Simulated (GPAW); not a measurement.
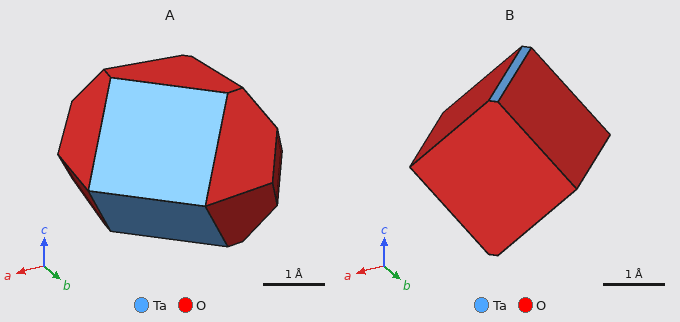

Computed Voronoi cells of the 2 sites of this structure, drawn to one scale and in one orientation; each face has the colour of the neighbour behind it.

TaO2, space group P4_2/mnm (No. 136), a = 5.007 Å, b = 5.007 Å, c = 2.876 Å, α = 90.00°, β = 90.00°, γ = 90.00°

```csv
site,Wyckoff,x,y,z
Ta,2b,0.5000,0.5000,0.0000
O,4f,0.7853,0.7853,0.0000
```

Source: a cell listed in the Materials Project, as set up for an electronic-structure calculation.

### Which cell belongs to which site?

A is O (15 faces above 1 % of the solid angle, 13.6 Å³, facing O 51 %, Ta 49 %); B is Ta (8 faces above 1 % of the solid angle, 8.8 Å³, mostly facing O).

Timing: the PBE single point behind this (6 atoms in its input) took 4.1 min on one thread of Arm Neoverse V1. The host was shared with other jobs, which can slow a run.
